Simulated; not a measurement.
System: AlN, space group P6_3/mmc (No. 194), 4 atoms in the cell. The cell is scaled at fixed shape and fractional positions. At 9.95 Å³/atom, a = 3.312 Å, c = 4.188 Å (hexagonal axes). Computed with an electronic-structure code: PBEsol, all-electron LAPW, no spin polarisation, no spin-orbit coupling, 9×9×7 k mesh, Fermi-Dirac smearing of 0.05 eV.

At 9.95 Å³/atom the lowest conduction levels at the points plotted lie 3.18 eV (Γ) and 5.04 eV (K) above the valence top at Γ.

Question: How does each level move from 9.35 Å³/atom to 10.54 Å³/atom?

Answer: Γ falls by 0.89 eV and K rises by 0.18 eV. Straight lines against ln V have slopes of −7.4 eV at Γ and +1.5 eV at K. The lowest is the one at Γ, over the whole range, so among these points the gap stays direct.

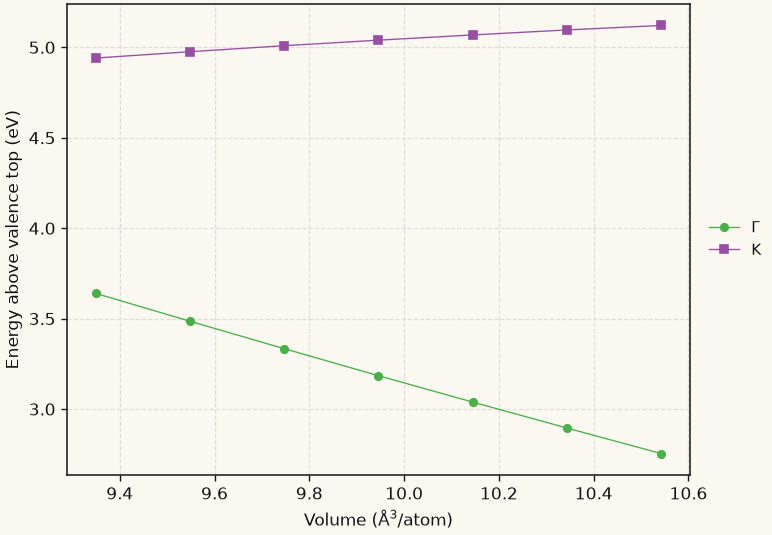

Lowest conduction level at each named k point, counted from the valence-band top at Γ.

| volume | Γ (eV) | K (eV) | pressure (GPa) |
| --- | --- | --- | --- |
| 9.35 Å³/atom | 3.64 | 4.94 | 10.6 |
| 9.55 Å³/atom | 3.49 | 4.98 | 5.4 |
| 9.75 Å³/atom | 3.33 | 5.01 | 0.7 |
| 9.95 Å³/atom | 3.18 | 5.04 | −3.5 |
| 10.14 Å³/atom | 3.04 | 5.07 | −7.3 |
| 10.34 Å³/atom | 2.90 | 5.10 | −10.8 |
| 10.54 Å³/atom | 2.75 | 5.12 | −13.9 |

LDA, GGA and most meta-GGA functionals understate gaps. The usual form of AlN is wurtzite. A mesh with an odd division misses points of the zone boundary, where a smaller gap can lie.

Cost: 7 timed runs behind this (PBEsol single point; inputs of 4 atoms) took 3.6 to 3.8 s of wall time each (median 3.7 s), on 2 threads of Intel Xeon 6975P-C (Granite Rapids). Launch command: `dft run input.yaml --threads 2 --pin off --max-ram 6144MiB --backend cpu --events-out ev --progress --plain --runs-dir out`. The hosts were shared, and the program was a development build.
